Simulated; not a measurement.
System: GeSe (space group Fm-3m).

Computed with an electronic-structure code: all-electron LAPW DFT, no spin polarisation; energies at scaled volumes of the given cell, shape and fractions fixed, counted from the fit's minimum, third-order Birch-Murnaghan fit. All runs: no spin polarisation.

- k mesh: 8×8×8
- occupations: Fermi–Dirac
- smearing width: 0.05 eV
- potentials: all electron LAPW, scalar relativistic

Predict the energy against volume, with one curve for each functional. The cases: PBEsol; LDA.

The fitted equilibrium volumes, smallest first, are LDA 20.993, PBEsol 21.501 Å³/atom. The fitted bulk moduli, smallest first, are PBEsol 66.9, LDA 71.3 GPa.

PBEsol:
| volume (Å³/atom) | energy (meV/atom) |
| --- | --- |
| 20.82 | 4.74 |
| 21.27 | 0.55 |
| 21.71 | 0.41 |
| 22.15 | 3.90 |
| 22.59 | 10.62 |
| 23.04 | 20.26 |
| 23.48 | 32.49 |

LDA:
| volume (Å³/atom) | energy (meV/atom) |
| --- | --- |
| 20.82 | 0.31 |
| 21.27 | 0.77 |
| 21.71 | 5.11 |
| 22.15 | 12.92 |
| 22.59 | 23.83 |
| 23.04 | 37.48 |
| 23.48 | 53.62 |

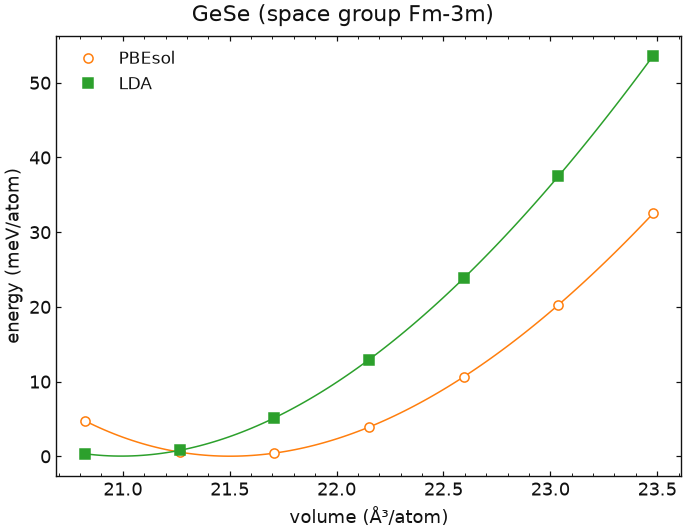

Wall time of the runs with 2 atoms in the input: LDA equation of state, 50 s; PBEsol equation of state, 55 s. They ran on one thread of Arm Neoverse V1. The times give a sense of scale, and aren't a controlled comparison. The hosts were shared, so the times are rough. The program was a development build.
